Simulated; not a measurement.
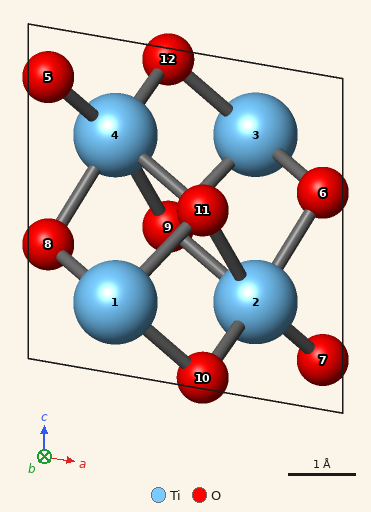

This is the input geometry for a relaxation of a crystal of TiO$_{2}$ (set up in P2_1/c). Style: ball-and-stick. Shown: the cell of the calculation, along the b axis.

The run lets cell and atoms move.

The calculation used Kohn-Sham DFT of a periodic cell, PBE, built-in PAW.

Input file:
```yaml
crystal:
  lattice:
    - [4.8126997814, 0.0, 0.0]
    - [0.0, 4.87188446, 0.0]
    - [-0.8628854487, 0.0, 4.9665942755]
  atoms:
    - { symbol: Ti, position: [0.27743526, 0.05280836, 0.21314827] }
    - { symbol: Ti, position: [0.72256474, 0.55280836, 0.28685173] }
    - { symbol: Ti, position: [0.72256474, 0.94719164, 0.78685173] }
    - { symbol: Ti, position: [0.27743526, 0.44719164, 0.71314827] }
    - { symbol: O, position: [0.06383822, 0.17696552, 0.85155674] }
    - { symbol: O, position: [0.93616178, 0.67696552, 0.64844326] }
    - { symbol: O, position: [0.93616178, 0.82303448, 0.14844326] }
    - { symbol: O, position: [0.06383822, 0.32303448, 0.35155674] }
    - { symbol: O, position: [0.44536099, 0.75763174, 0.46677186] }
    - { symbol: O, position: [0.55463901, 0.25763174, 0.03322814] }
    - { symbol: O, position: [0.55463901, 0.24236826, 0.53322814] }
    - { symbol: O, position: [0.44536099, 0.74236826, 0.96677186] }
hamiltonian:
  xc: pbe
  pseudopotentials: { kind: paw }
kpoints:
  mp_grid: { grid: [5, 5, 5] }
scf:
  occupations: { method: fermi_dirac, width: 0.05 }
output:
  forces: true
  stress: true
  eigenvalues: true
  write_density: true
  write_potential: true
  elf: true
  volumetric_format: npy
relax:
  f_tol: 0.01
  max_steps: 40
  cell: { stress_tol: 0.05, p_target: 5.0 }
```

Command:
```bash
dft run input.yaml --threads 4 --pin off --max-ram 11264MiB --backend cpu --events-out ev --progress --plain --runs-dir out
```

### What does the optimiser find from here?

The largest moves relative to the cell, 0.026 Å, are those of O5, O6, O7 and O8. O7 goes along [−1 3 3]. By element the largest moves are O 0.026 Å, Ti 0.011 Å. Cell: a 4.813 → 4.798 Å (−0.3 %), b 4.872 → 4.876 Å (+0.1 %), c 5.041 → 5.028 Å (−0.3 %). Volume −0.5 %. Some distances before and after: Ti1–Ti4 3.169 → 3.154 Å, Ti1–O11 2.121 → 2.107 Å, Ti1–O8 1.877 → 1.867 Å, Ti1–O5 2.026 → 2.033 Å. The space group stays P2_1/c (No. 14). After 5 accepted moves (8 points after the start) the energy has risen by 10.9 meV per cell of the calculation. With the target pressure of 5 GPa, the enthalpy E + pV changes by −6.1 meV per cell of the calculation. The largest force component goes from 0.09 to 0.0019 eV/Å. Pressure: 4.10 GPa at the start and 4.99 GPa at the end. The line search rejected the trial step at point 3 of the run, counted from 0. The SCF was repeated twice at an unchanged geometry on a basis and grid sized afresh for the cell, which shifted the energy by 2.6 meV per cell of the calculation at most. The run took 46 s on 4 threads of Arm Neoverse V2, with other jobs on the host, peak memory 0.59 GiB.
